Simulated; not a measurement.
Re2C

Space group P6_3/mmc; the calculation finds a residual pressure of about −14 GPa at this fixed cell. The cell comes from a database of computed structures, not from a measurement.

```xyz
6
Lattice="2.8558 0.0000 0.0000 -1.4279 2.4732 0.0000 0.0000 0.0000 9.8629" Properties=species:S:1:pos:R:3 pbc="T T T"
Re    0.0000    1.6488    6.0001
Re    1.4279    0.8244    1.0686
Re    1.4279    0.8244    3.8628
Re    0.0000    1.6488    8.7942
C     0.0000    1.6488    2.4657
C     1.4279    0.8244    7.3971
```

Computed with an electronic-structure code, DFT LDA, scalar-relativistic, plane waves, PAW.

**What will a map of ρ − Σ ρ(atoms) show?**

C–Re (2.16 Å): Δρ is +0.05 e/Å³ at the midpoint (close to a masked core, so read it with care).
- Re–Re (2.70 Å): Δρ is +0.09 e/Å³ at the midpoint, where it peaks: a build-up of bond charge.
- Over the whole cell, outside the masked cores, the largest gain, 0.11 e/Å³, lies 0.8 Å from a carbon nucleus and 1.4 Å from a rhenium one, and the largest loss lies at the edge of the masked core of Re.
- In all about 0.23 e an atom is rearranged against the free atoms.

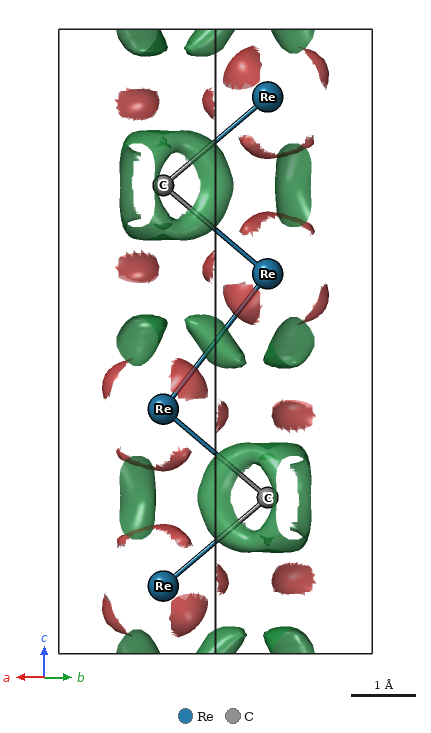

Computed deformation density: green surfaces at +0.06 and red ones at −0.06 e/Å³, in the conventional cell seen along [110] (the regions close to the nuclei are left out).

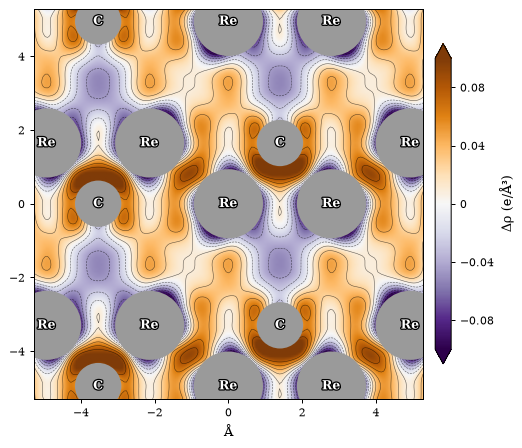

Computed deformation density: a map on the (110) plane of the conventional cell, with grey discs over the atomic cores.

Cores are masked to 0.9 Å (Re) and 0.6 Å (C).

In a PAW calculation such maps are meaningful between the atoms, not at the nuclei.

Run time: the run behind this (6 atoms in its input) took 51 s of wall time on 2 threads of Arm Neoverse N1, with a peak memory of 0.44 GiB. The command was `dft run input.yaml --threads 2 --pin off --max-ram 4096MiB --backend cpu --events-out ev --progress --plain --runs-dir out`. The host was shared, and the program was a development build.
